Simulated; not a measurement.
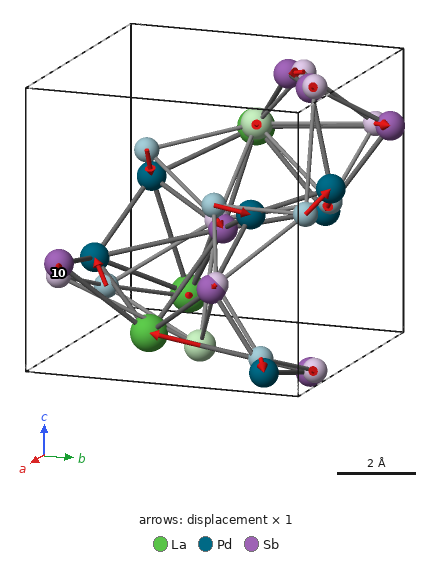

This is a relaxation of an amorphous cell of composition LaSb₂Pd₂ (coarse preliminary run). The starting structure is drawn faded, the final one solid; red arrows show the displacements, at their true length.

A ball-and-stick model of the cell of the calculation, seen slightly off an axis.

Theory: DFT PBE, scalar-relativistic, plane waves, PAW. Settings: plane-wave cutoff 420 eV; k-point mesh 1 × 1 × 1; occupations gaussian; smearing width 0.1 eV; no spin polarisation; atoms relaxed in a fixed cell; force threshold 0.3 eV/Å; at most 10 steps.

> Atoms of which element are displaced furthest, and by how much?

Lanthanum: up to 1.36 Å, against 0.98 Å for palladium.

> Describe the change and its energy.

The atom that moves furthest is a La atom (1.36 Å along [1 −3 1]). By element the largest moves are La 1.36 Å, Pd 0.98 Å, Sb 0.79 Å. The lattice vectors keep their values. Near-neighbour distances that change, for instance: Pd–Sb 4.662 → 3.226 Å, Pd–Sb 2.937 → 4.036 Å, La–Sb 2.988 → 4.052 Å, La–Sb 3.364 → 4.410 Å. New near contacts form: La–Pd (4.32 → 3.36 Å), Pd–Pd (3.71 → 2.73 Å), Pd–Sb (4.66 → 3.23 Å). Near contacts open: Sb–Sb (2.76 → 3.79 Å). Among the angles between lasting bonds that change: La–Pd–Sb 152.1° → 116.8°, Sb–La–Sb 111.0° → 145.8°, Pd–Pd–Sb 66.2° → 99.0°. The energy falls by 8.607 eV per cell of the calculation in 8 geometry steps. The largest force component goes from 7.5 to 0.29 eV/Å.

Limits of the set-up: the k-point mesh may be coarse for a cell with partly filled bands; the periodic images lie only 7.5 Å apart, so the values are limited by the cell's size.

The PBE relaxation behind this (15 atoms in its input) took 14 s of wall time on 8 threads of Arm Neoverse V1, with a peak memory of 0.5 GiB. Command: `dft run input.yaml --threads 8 --pin off --max-ram 14336MiB --backend cpu --events-out ev --progress --plain --runs-dir out`. The host was shared, so the time is rough. The program was a development build.
